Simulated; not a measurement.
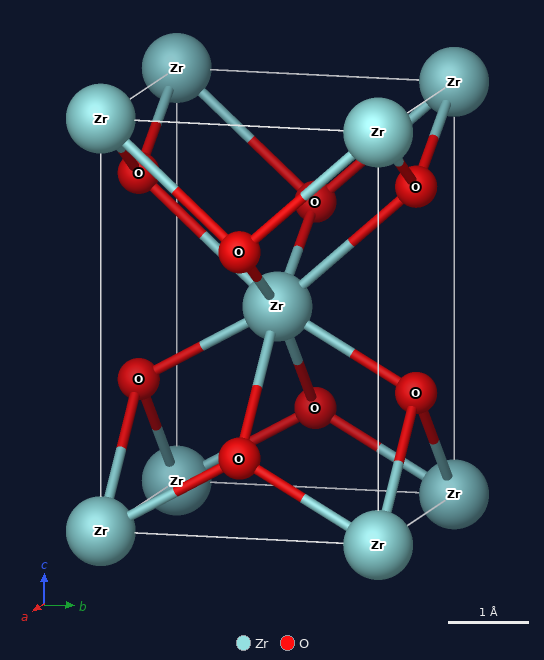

We look at a ball-and-stick model of the crystal slightly off an axis. The parallelepiped is the conventional unit cell. Cell: a = 3.62 Å, b = 3.62 Å, c = 5.28 Å, α = 90.00°, β = 90.00°, γ = 90.00°.

Origin of the cell: a structure as deposited in the Crystallography Open Database. Earlier steps of the study may have refined or changed the cell and positions. It went into a calculation with the program.

In words:

Answer. It has the composition ZrO2. The structure has P4_2/nmc (No. 137) symmetry and a primitive tetragonal lattice. In the cell are 2 Zr, 4 O, which makes 2 formula units. Each Zr atom is coordinated by eight O in a distorted cubic arrangement at about 2.1 to 2.4 Å. O is linked to four Zr in a distorted tetrahedral arrangement at about 2.1 to 2.4 Å. Some metal-metal contacts may not be counted. The bonds build a three-dimensional framework.

All computed values are from DFT PBE, scalar-relativistic, plane waves, PAW. Settings: plane-wave cutoff 420 eV, k-points on a 6×6×4 grid, Gaussian smearing of 0.02 eV, no spin polarisation.

Is it conducting or gapped at this level?

Answer. An insulator at this level, with a gap of 4.04 eV, indirect.

What does a Bader analysis give?

Answer. Zr +2.61 e; O -1.30 e.

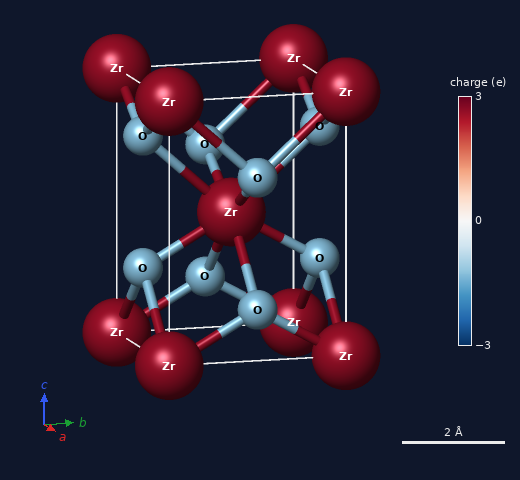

The atoms coloured by those charges. The run's cell of 6 atoms is drawn.

Is the structure relaxed at this level of theory?

Answer. Yes. All forces vanish to within 0.01 eV/Å. The pressure is 0.0 GPa, close to zero.

Run time: the PBE single point behind this (6 atoms in its input) took 51 s of wall time on one thread of Intel Xeon Platinum 8488C (Sapphire Rapids), with a peak memory of 0.5 GiB. Launch command: `dft run input.yaml --threads 1 --pin off --max-ram 2560MiB --backend cpu --events-out ev --progress --plain --runs-dir out`. The host was shared, and the program was a development build.
